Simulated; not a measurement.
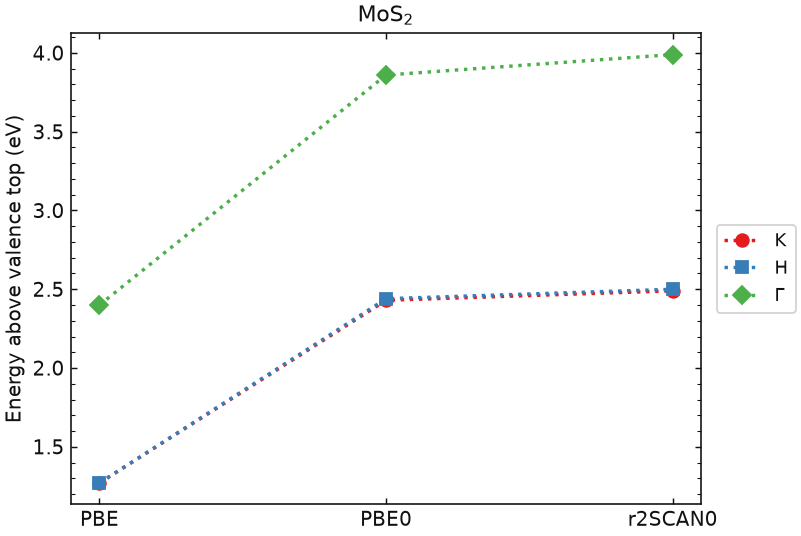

Lowest conduction level at each named k point, counted from the valence-band top at A, by several methods on one cell of MoS$_{2}$, space group P-6m2, 3 atoms in the cell, relaxed with r2SCAN+rVV10; a = 3.171 Å, c = 6.810 Å (hexagonal axes). All runs are without spin-orbit coupling and carry no moments. In some of the methods the smallest gap lies off these points.

| method | program | K (eV) | H (eV) | Γ (eV) |
| --- | --- | --- | --- | --- |
| PBE | unnamed code | 1.27 | 1.27 | 2.40 |
| PBE0 | unnamed code | 2.43 | 2.44 | 3.86 |
| r2SCAN0 | unnamed code | 2.49 | 2.50 | 3.99 |

Q: One method is left out: G0W0@PBE. Predict its row. It was run as: PBE, built-in PAW set, 6×6×2 k mesh, 420 eV cutoff, fixed occupations, G0W0 with empty bands 177, screening cutoff 120 eV and frequency treatment contour deformation.

A: It starts from PBE, whose row gives 1.27 eV at K. G0W0@PBE gives 1.82 eV at K, 1.83 eV at H and 2.90 eV at Γ, which is +0.55 eV from PBE at K.

Q: Does G0W0@PBE shift these levels rigidly from PBE?

A: The shifts are +0.55 eV at K, +0.56 eV at H and +0.50 eV at Γ, and at points that aren't plotted +0.50 eV (A), +0.66 eV (M) and +0.65 eV (L): over the named points that both runs hold, a spread of 0.16 eV on a mean of 0.57 eV, so one shift describes them only roughly. Over all 13 corrected points, named or not, the shifts from that run's own start go from +0.38 to +0.66 eV.

Q: How do the methods rank at K?

A: From low to high: PBE 1.27, G0W0@PBE 1.82, PBE0 2.43, r2SCAN0 2.49 eV. Too close to rank are PBE0 against r2SCAN0 (different cutoffs).

Settings. PBE: built-in PAW set, 12×12×4 k mesh, 420 eV cutoff, Fermi-Dirac smearing of 0.02 eV. PBE0: built-in PAW set, 6×6×4 k mesh, 420 eV cutoff, fixed occupations. r2SCAN0: built-in PAW set, 6×6×4 k mesh, 500 eV cutoff, fixed occupations.

These are four of the 9 methods that were run on this cell. Spin-orbit coupling is left out, which matters for Mo. The usual form of MoS2 is the layered 2H or 3R polytype. PBE0 and r2SCAN0: the k mesh is thin for exact exchange. PBE0 and r2SCAN0: the PAW data sets were made with another functional. LDA, GGA and most meta-GGA functionals understate gaps. G0W0@PBE: the k mesh is coarse, so the values aren't converged. Over all k points computed the smallest gap is 1.70 eV in G0W0@PBE. The GW values are at finite bands, cutoffs and mesh, short of the basis limit.

Cost: 4 timed runs behind this (inputs of 3 atoms) needed 5.6 to 80 s of wall time each, on 2 threads of Arm Neoverse V1. Among them: PBE band structure, 5.6 s; PBE0 single point, 59 s; r2SCAN0 single point, 79 s. Launch command: `dft run input.yaml --threads 2 --pin off --max-ram 2211MiB --backend cpu --events-out ev --progress --plain --runs-dir out`. The times give a sense of scale, and aren't a controlled comparison. The hosts were shared, and the program was a development build.
